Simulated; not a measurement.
The calculation's input:

```
crystal:
  lattice:
    - [2.9379988584, 0.0, 0.0]
    - [-1.4689994292, 2.5443816477, 0.0]
    - [0.0, 0.0, 2.883]
  atoms:
    - { symbol: Ta, position: [0.3483076872, 0.6966153744, 0.5224615308] }
    - { symbol: "N", position: [0.0, 0.0, 0.0] }
basis:
  ecutwfc: 500
kpoints:
  mp_grid: { grid: [18, 18, 16] }
hamiltonian:
  xc: r2scan
scf:
  occupations: { method: gaussian, width: 0.15 }
output:
  forces: true
  stress: true
  eigenvalues: true
  write_density: true
  write_potential: true
  elf: true
  volumetric_format: npy
```

Command:

```sh
dft run input.yaml --threads 1 --pin off --max-ram 2560MiB --backend cpu --events-out ev --progress --plain --runs-dir out
```

Below, planes, directions and counts refer to the conventional cell (a = 5.09 Å, b = 2.94 Å, c = 2.88 Å, α = 90.00°, β = 90.00°, γ = 90.00°).

Space group Cm; changed on purpose from its base cell (all Ta atoms moved -0.100 Å, as atom 1 towards its neighbour atom 2 (N) at 2.226 A); not relaxed (largest force 1.4 eV/Å).

Method: DFT r2SCAN, scalar-relativistic, plane waves, PAW.

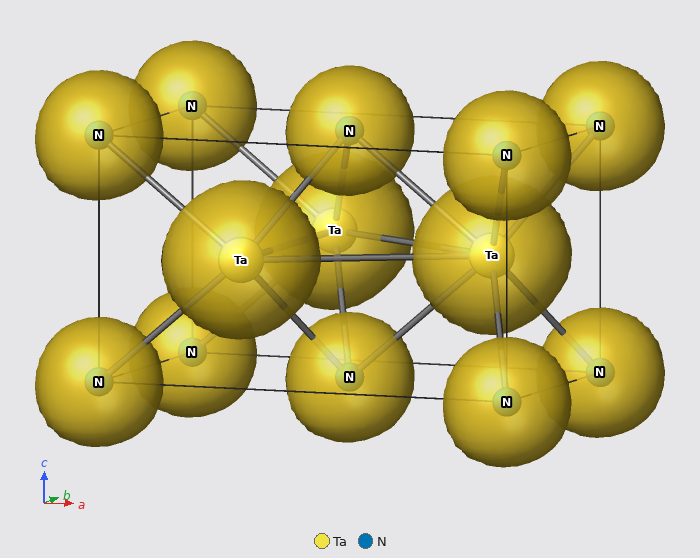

TaN. Isosurface of the valence electron density at 1 e/Å³ (yellow), seen slightly off an axis. Sticks mark near contacts.

> How is the density connected at this value?

At this value the density breaks into separate islands; it holds about 65 % of the electrons treated as valence (semicore included). It bridges none of the near contacts. It is pinched off along the sampled Ta–N (2.16 Å), Ta–Ta (2.88 Å), Ta–N (2.24 Å) and Ta–N (2.33 Å) contacts. On the grid the lowest density along these lines, outside the cores, is 0.62 e/Å³ (Ta–N, 2.16 Å), 0.29 e/Å³ (Ta–Ta, 2.88 Å), 0.51 e/Å³ (Ta–N, 2.24 Å) and 0.43 e/Å³ (Ta–N, 2.33 Å).

> Does the calculation make it a metal, or give it a gap?

It has no gap at the Fermi level in this calculation; for some compounds with open d or f shells that is a failure of the functional, or of the magnetic order tried, and not a property.

Timing: the r2SCAN single point behind this (2 atoms in its input) needed 1.9 min on one thread of Arm Neoverse V1, with a peak memory of 0.86 GiB. The host was shared, and the program was a development build.
